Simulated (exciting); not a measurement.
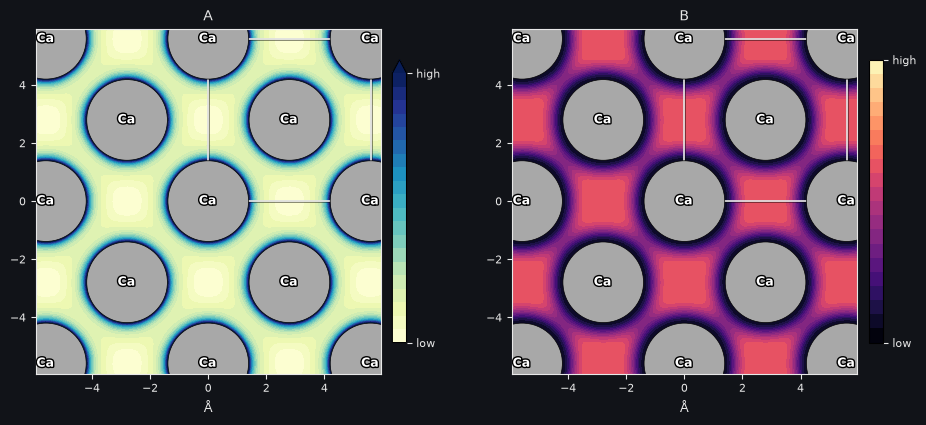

Ca: 2 fields on the (100) plane of the conventional cell, with unlabelled colour scales. Grey discs cover the atomic cores.

Space group Fm-3m.

Theory: exciting sodium, Kohn-Sham DFT of a periodic cell, PBE, all-electron LAPW+lo, shipped species files.

Which field does each panel show? The fields are: electron density and electron localisation function.

Answer. Panel A: electron density. Panel B: electron localisation function. From the grid: Ca–Ca (3.95 Å): ρ is about 0.05 e/Å³ halfway; the ELF is about 0.35 at the midpoint: no localised pair shows between them.

The PBE single point behind this took 44 s of wall time on one thread of Arm Neoverse V1. Launch command: `OMP_NUM_THREADS=1 exciting_smp`. The host was shared with other jobs, which can slow a run.
